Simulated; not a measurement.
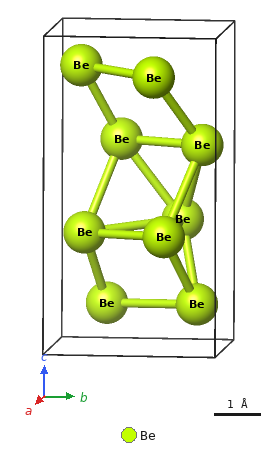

This is the input geometry for a relaxation of crystalline Be (built on the database_194 type) (coarse preliminary run). A ball-and-stick model of the cell of the calculation, seen slightly off an axis.

The calculation used an electronic-structure code, DFT PBE, scalar-relativistic, plane waves, PAW.

Input
```yaml
crystal:
  lattice:
    - [1.1267218727, -1.9577462272, 0.018888099]
    - [-3.3539582044, -1.9426153698, -0.0340931553]
    - [-0.0832887468, 0.0204859917, -7.1461911576]
  atoms:
    - { symbol: Be, position: [0.4615889189, 0.8634198071, 0.6355765643] }
    - { symbol: Be, position: [0.4831592065, 0.837441193, 0.1365787174] }
    - { symbol: Be, position: [1.0837395062, 0.353098695, 0.629710711] }
    - { symbol: Be, position: [1.0234688622, 0.2642835317, 0.1107391474] }
    - { symbol: Be, position: [0.9749640876, 0.6357676271, 0.8740524216] }
    - { symbol: Be, position: [0.9837109818, 0.6987434203, 0.3745685548] }
    - { symbol: Be, position: [0.4678276058, 0.1600574951, 0.8800195794] }
    - { symbol: Be, position: [0.521540831, 0.1871882308, 0.3587543042] }
basis:
  ecutwfc: 420
kpoints:
  mp_grid: { grid: [10, 6, 4] }
hamiltonian:
  xc: pbe
scf:
  occupations: { method: gaussian, width: 0.1 }
output:
  forces: true
  stress: true
  eigenvalues: true
relax:
  adjacent_minimum: "off"
  f_tol: 0.015
  max_steps: 120
  cell: { stress_tol: 0.15 }
```

Q: Where does the relaxation end?

A: The energy falls by 110 meV per atom in 4 accepted moves (6 points after the start). Largest force component: 2.4 eV/Å at the start, 0.0015 eV/Å at the end. Pressure: 5.14 GPa at the start and 0.02 GPa at the end. The line search rejected the trial step at point 3 of the run, counted from 0. The SCF was repeated once at an unchanged geometry on a basis and grid sized afresh for the cell, which shifted the energy by less than 0.05 meV per atom at most. The atom that moves furthest relative to the cell is Be4 (0.29 Å roughly along [−1 3 1]). Cell: a 2.259 → 2.282 Å (+1.0 %), b 3.876 → 3.914 Å (+1.0 %), c 7.147 → 7.091 Å (−0.8 %), α 89.0° → 90.0°, β 91.0° → 90.0°, γ 89.8° → 90.0°. Volume +1.2 %. Near-neighbour distances that change, for instance: Be4–Be6 2.552 → 2.208 Å, Be2–Be4 1.955 → 2.265 Å, Be2–Be4 (another image) 2.543 → 2.265 Å, Be4–Be7 1.991 → 2.203 Å. The space group (tolerance 0.01 Å) goes from P1 (No. 1) to Cmcm (No. 63). The run took roughly 90 core-seconds on a shared host.

The end point in the same view:

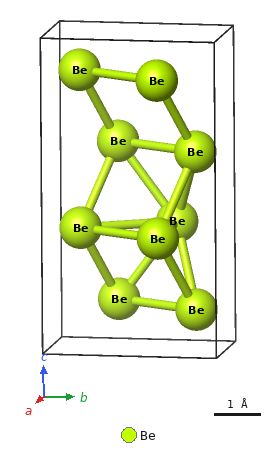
